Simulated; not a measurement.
Convergence test: the plane-wave cutoff (density cutoff scaled with it) is varied and all else is held.
ScAl (Cmcm, 4 atoms in the cell); the program, DFT PBEsol, scalar-relativistic, plane waves, PAW; 10×10×12 k-mesh, Gaussian smearing of 0.1 eV.
ΔE is the free energy less its value at the largest setting, 500 eV.
Dashed lines or grey bands mark the tolerance: 1 meV/atom and 0.1 GPa.
The pressure holds the program's Pulay correction for the finite basis; without it, low cutoffs would be much further off.
Values: 250 eV, 300 eV, 350 eV, 420 eV and 500 eV.

How do the results converge (to 1 meV/atom and 0.1 GPa)?

Answer. The free energy is within 1 meV/atom of the largest setting's value from 420 eV on. It is off by 220 meV/atom at 250 eV, 33 meV/atom at 300 eV and 4.6 meV/atom at 350 eV (always above it). The pressure is within 0.1 GPa of the largest setting's value from 300 eV on. It is −1.65 GPa at 250 eV and −2.08 GPa at 500 eV. The smaller bases give higher energies, which fall towards the limit as the basis grows.

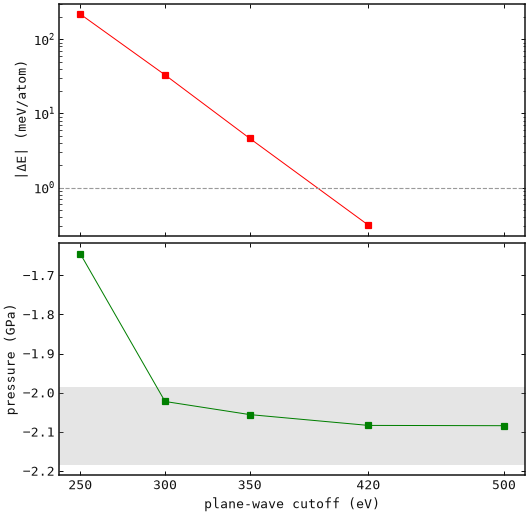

Time and hardware: 5 timed runs behind this (PBEsol single point; inputs of 4 atoms) took 4.2 to 12 s of wall time each (median 6.6 s), on 2 threads (processor not recorded). The program was a development build.
